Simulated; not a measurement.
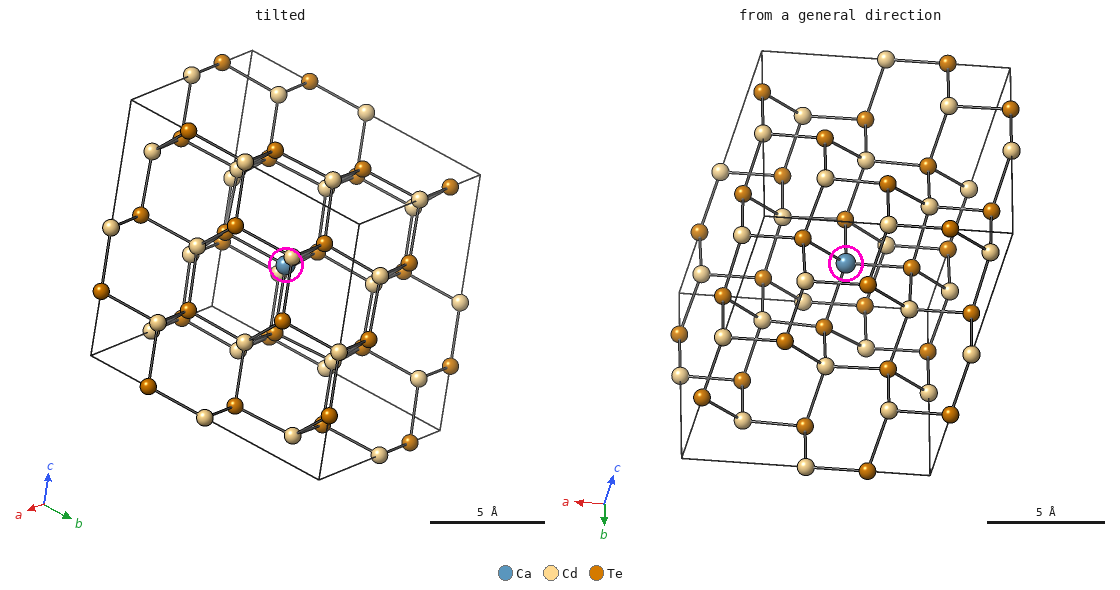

Shown here is a ball-and-stick view of the crystal, taken slightly off an axis and from a general direction. Lines trace the edges of the supercell. The host is CdTe, in a cell of 32 sites, and the cell is neutral. A ring marks the defect's site.

**What imperfection does the supercell contain?**

Calcium on a cadmium site (a substitutional impurity). It is bonded to four Te in a tetrahedral arrangement at about 3.0 Å.

The atoms were relaxed in the host's cell with the program, DFT PBE, scalar-relativistic, plane waves, PAW.

The PBE relaxation behind this (32 atoms in its input) took 82 s of wall time on 8 threads of Arm Neoverse V2, with a peak memory of 3.8 GiB. The machine was shared, and the program was a development build.
